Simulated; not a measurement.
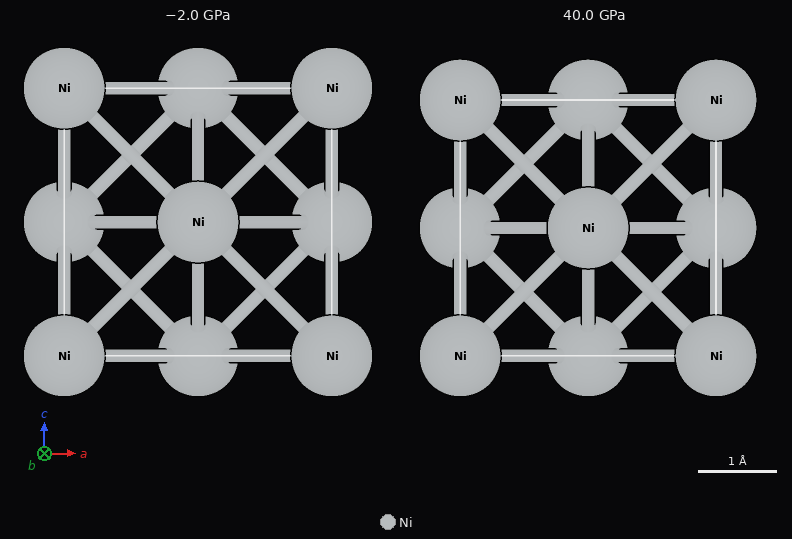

Solid Ni (set up in Fm-3m), relaxed (cell and atoms) at several target pressures. The picture shows the first and the last member. A ball-and-stick model of the conventional cell (4 times the calculation's cell), seen along the b axis. Lengths and directions refer to the drawn axes.

Computed with an electronic-structure code: DFT PBEsol, scalar-relativistic, plane waves, PAW. (plane-wave cutoff 420 eV; k-point mesh 20 × 20 × 20; occupations gaussian; smearing width 0.1 eV; collinear spin; cell and atoms relaxed; force threshold 0.008 eV/Å)

```tsv
pressure (GPa)	volume (Å³/atom)	a (Å)
−2.0	10.475	3.473
0.0	10.384	3.463
2.0	10.295	3.453
5.0	?	?
10.0	9.984	3.418
20.0	9.657	3.380
40.0	9.143	3.319
```

Q: One row is withheld. What does the calculation give there?

A: Murnaghan's form V = V₀(1 + B′P/B₀)^(−1/B′), with V₀ = 10.384 Å³ from the row at zero pressure, fits the other rows with B₀ = 233 GPa and B′ = 4.51 (largest miss 0.002 Å³). At 5.0 GPa it gives 10.384 × (1 + 4.51 × 5.0/233)^(−1/4.51) = 10.173 Å³ per atom. The calculation gives 10.170 Å³/atom (a = 3.439 Å). The estimate is 0.003 Å³/atom too high. From the first member to the last: Ni–Ni 2.456 → 2.347 Å.

The whole series:

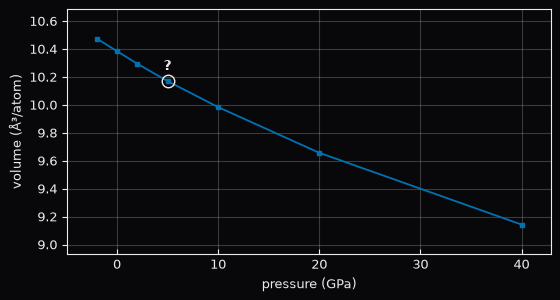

The cells carry a magnetic moment (0.7 to 0.6 μB per cell, summed over the sites, first to last member); only the order that this cell allows was tried.

Cost: 7 of the runs behind this needed 12 to 24 s of wall time each (median 22 s), on 1 to 2 threads of Arm Neoverse V2. Among them: PBEsol cell relaxation, 12 s on 2 threads. Launch command of the longest: `dft run input.yaml --threads 1 --pin off --max-ram 2560MiB --backend cpu --events-out ev --progress --plain --runs-dir out`. The hosts were shared, so the times are rough. The program was a development build.
